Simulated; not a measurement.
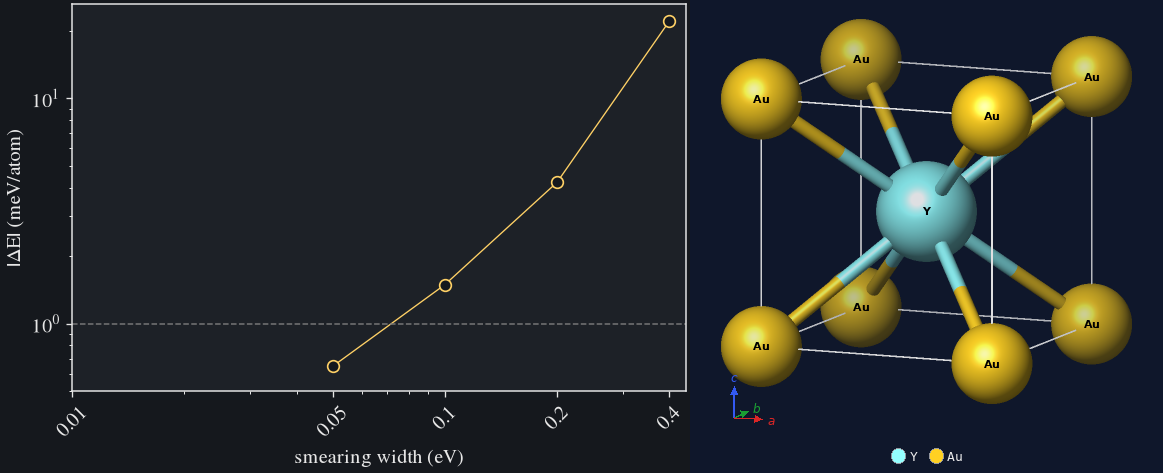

Beside the plot: the structure in its conventional cell.

One cell, run at 5 values of the smearing width.
YAu (Pm-3m, 2 atoms in the cell); DFT PBE, scalar-relativistic, plane waves, PAW; cutoff 420 eV, 6×6×6 k-mesh, Gaussian smearing.
ΔE is the free energy less its value at the smallest setting, 0.01 eV.
Dashed lines or grey bands mark the tolerance: 1 meV/atom.
On logarithmic panels, open markers lie below the reference value and filled ones above.

What is enough for the free energy to 1 meV/atom?

The free energy is within 1 meV/atom of the smallest setting's value from 0.05 eV down. It is off by 22 meV/atom at 0.4 eV, 4.2 meV/atom at 0.2 eV and 1.5 meV/atom at 0.1 eV (always below it). The free energy falls with the width because it holds the −TS term of the fractional occupations.

Timing: 5 timed runs behind this (PBE single point; inputs of 2 atoms) needed 0.62 to 5.8 s of wall time each (median 0.63 s), on 1 to 2 threads of Intel Xeon at 2.5 GHz (Skylake/Cascade Lake), where recorded. Some hosts were shared with other jobs. The program was a development build.
